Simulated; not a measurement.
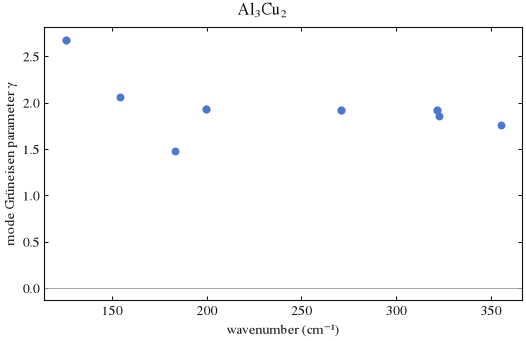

The picture above shows the mode Grüneisen parameters against frequency for Al₃Cu₂, space group P-3m1 (No. 164).

Starting cell:
```
CELL_PARAMETERS angstrom
4.10104 0.00000 0.00000
-2.05052 3.55161 0.00000
0.00000 0.00000 4.98559
ATOMIC_POSITIONS crystal
Al 0.00000 0.00000 0.00000
Al 0.33333 0.66667 0.35171
Al 0.66667 0.33333 0.64829
Cu 0.33333 0.66667 0.84284
Cu 0.66667 0.33333 0.15716
```

Computed with an electronic-structure code: mode Grüneisen parameters, minus d ln(frequency) over d ln(volume), from cells at 0.98 and 1.02 times the rest volume with shape and atoms relaxed, modes matched by rank; plane waves with PAW datasets, Γ-centred k mesh. Level: PBEsol, no spin polarisation.

wave cutoff 420 eV; k mesh 12×12×8; occupations Fermi–Dirac; smearing width 0.15 eV; phonon method linear response; q mesh 1×1×1.

> What range do the mode Grüneisen parameters cover, and does any mode soften under pressure?

They run from 1.48 to 2.68; none is negative, so every mode shown stiffens under compression.

Caveats: metal sensitive to the k mesh.

The computed values:

```
     at  frequency (cm⁻¹)     γ
(0 0 0)             125.5  2.68
(0 0 0)             125.5  2.68
(0 0 0)             154.0  2.06
(0 0 0)             183.1  1.48
(0 0 0)             199.5  1.93
(0 0 0)             199.5  1.93
(0 0 0)             270.8  1.92
(0 0 0)             270.8  1.92
(0 0 0)             321.7  1.92
(0 0 0)             321.7  1.92
(0 0 0)             322.5  1.86
(0 0 0)             355.1  1.76
```

Wall time of the runs: PBEsol fixed-volume relaxation (2 runs, 5 atoms), 26 to 29 s each on 2 threads; PBEsol cell relaxation (5 atoms), 75 s on one thread; PBEsol phonon run (3 runs), 3.1 to 5.1 min each on 2 threads. They ran on various Arm Neoverse and Intel Xeon processors. Each time covers all that its run computed. The hosts were shared, and the program was a development build.
